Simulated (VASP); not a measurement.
The cell of InN (P6_3mc, No. 186). The cell is taken from an entry of the Crystallography Open Database, as set up for an electronic-structure calculation.

```
In N
1.0
     3.53300    0.00000    0.00000
    -1.76650    3.05967    0.00000
     0.00000    0.00000    5.69300
In N
2 2
Direct
  0.66667 0.33333 0.50000
  0.33333 0.66667 0.00000
  0.66667 0.33333 0.87500
  0.33333 0.66667 0.37500
```

At each point the valence sum V of a Mg2+ ion is computed from the anions within 5 Å (s = exp((R0 − d)/b), R0 fitted to published crystal structures with b = 0.37 Å; R0: Mg2+–N 1.814 Å). Points too close to the other cations are excluded (2.1 Å from In). Mg2+ is a guest here, not part of the formula. This is an empirical screen for pathways, not an energy calculation.

Along which directions could Mg2+ move by this screen?

No path opens below 1.4 v.u. These are grid estimates, good to about 0.1 v.u.

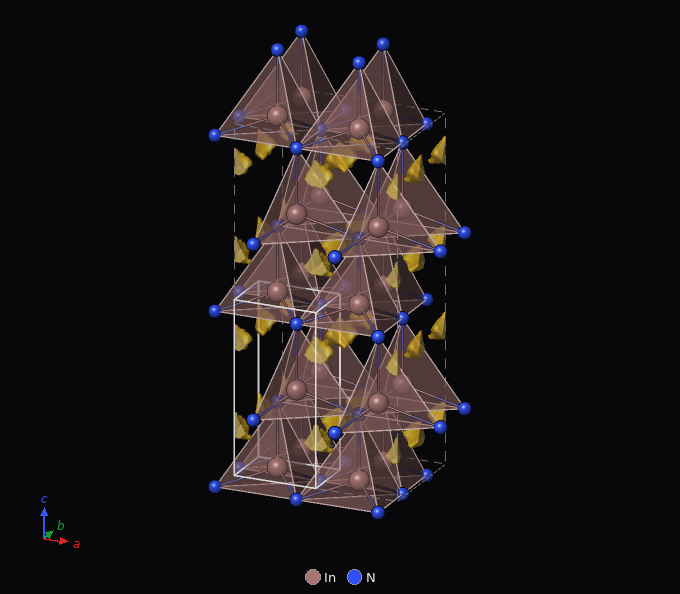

Bond-valence mismatch map for Mg2+ in InN in space group P6_3mc: the yellow surface encloses the points where |V − 2| < 0.8 v.u. (2×2×2 cells, view slightly off an axis). Pale faces close the region where the drawn box cuts it.

The PBE single point behind this (4 atoms in its input) took 39 s (wall time) on one MPI rank of Intel Xeon Platinum 8488C (Sapphire Rapids). Command: `mpirun -np 1 vasp_std > vasp.out`. The host was shared with other jobs.
